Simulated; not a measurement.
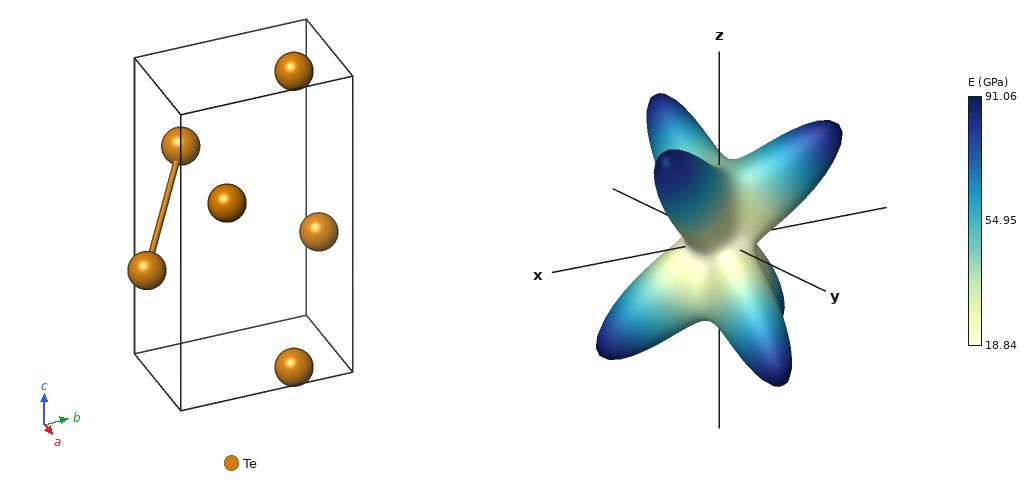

The figure shows the Young's modulus as a surface whose radius and colour give its value in each direction for Te, space group P3_121 (No. 152). The cell is drawn beside the plot.

Structure:
```xyz
3
Lattice="4.4540 0.0000 0.0000 -2.2270 3.8573 0.0000 0.0000 0.0000 5.9240" Properties=species:S:1:pos:R:3 pbc="T T T"
Te    1.6279    2.8197    0.0000
Te   -0.5991    1.0376    3.9493
Te    1.1981    0.0000    1.9747
```

Computed with an electronic-structure code: plane-wave DFT, no spin polarisation; elastic constants in Voigt order on the axes of the given cell. Level: PBE.

k mesh 5×5×4; occupations fixed; potentials built-in PAW; wave cutoff 420 eV; density cutoff 1680 eV; program settings xc grid level 2, xc grid task forces.

Between which limits does E lie over all directions?

Answer. Over all directions E runs from 18.8 to 91.1 GPa, a ratio of 4.8, a strong anisotropy.

What is E along the Cartesian axes and along their diagonal?

Answer. E is 21.3 GPa along x, 21.3 GPa along y and 42.3 GPa along z, and 56.9 GPa along the body diagonal x + y + z.

The PBE elastic-constant run behind this (3 atoms in its input) took 1.9 min on 2 threads of Arm Neoverse V1, with a peak memory of 0.38 GiB. The command was `dft run input.yaml --threads 2 --pin off --max-ram 5632MiB --backend cpu --events-out ev --progress --plain --runs-dir out`. The host was shared, so the time is rough. The program was a development build.
